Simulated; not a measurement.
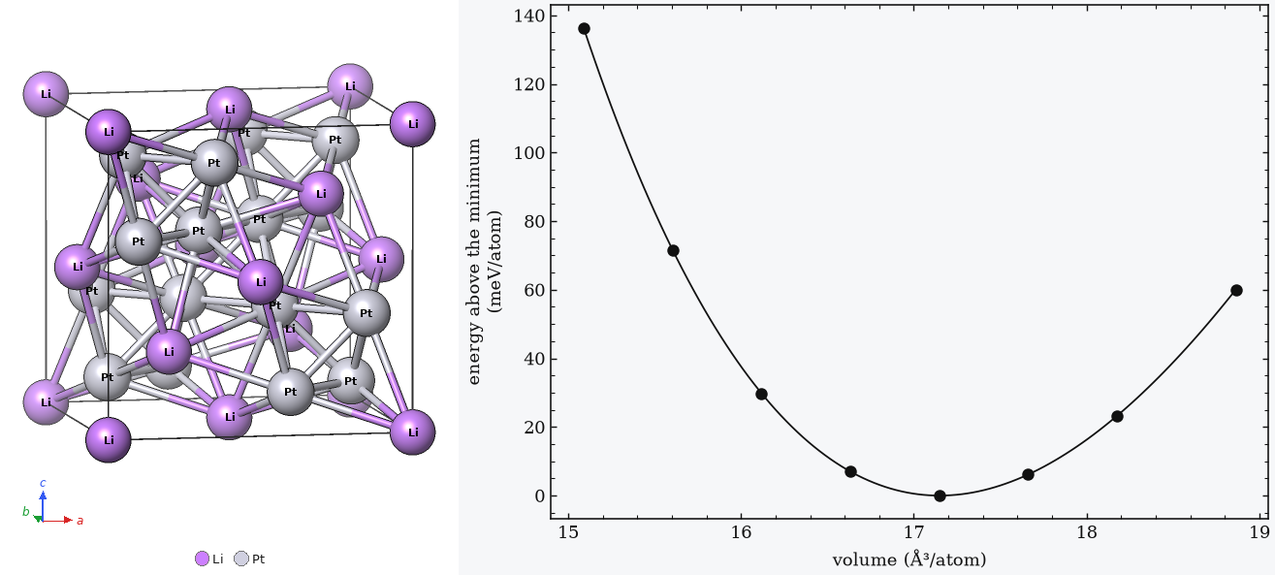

The figure shows the energy above the minimum against volume for LiPt₂, space group Fd-3m (No. 227). The conventional cell is drawn beside the plot.

Starting cell:
```
CELL_PARAMETERS angstrom
0.00000 3.71914 3.71914
3.71914 0.00000 3.71914
3.71914 3.71914 0.00000
ATOMIC_POSITIONS crystal
Li 0.50000 0.50000 0.50000
Li 0.75000 0.75000 0.75000
Pt 0.12500 0.12500 0.12500
Pt 0.62500 0.12500 0.12500
Pt 0.12500 0.12500 0.62500
Pt 0.12500 0.62500 0.12500
```

Calculation: third-order Birch-Murnaghan fit to density functional energies at scaled volumes of the given relaxed cell, shape and atoms relaxed at each volume (as far as symmetry leaves them free); energies count from the fitted minimum; plane waves with PAW datasets, Γ-centred k mesh. Level: PBE, no spin polarisation.

wave cutoff 420 eV; k mesh 8×8×8; occupations Gaussian; smearing width 0.1 eV.

From this curve and the settings, what does the calculation give for the pressure at the same points?

The pressure falls from 24.14 GPa at volume 15.090 Å³/atom to −10.14 GPa at 18.863 Å³/atom, and changes sign near 17.15 Å³/atom.

```tsv
volume (Å³/atom)	pressure (GPa)
15.090	24.14
15.604	16.37
16.119	9.90
16.633	4.51
17.148	0.02
17.662	-3.72
18.177	-6.82
18.863	-10.14
```

Wall times with 6 atoms in the input, where recorded: PBE single point (7 runs), 6.1 to 7.1 s each; PBE cell relaxation, 48 s. They ran on one thread (processor not recorded). This isn't a like-for-like benchmark. The program was a development build.
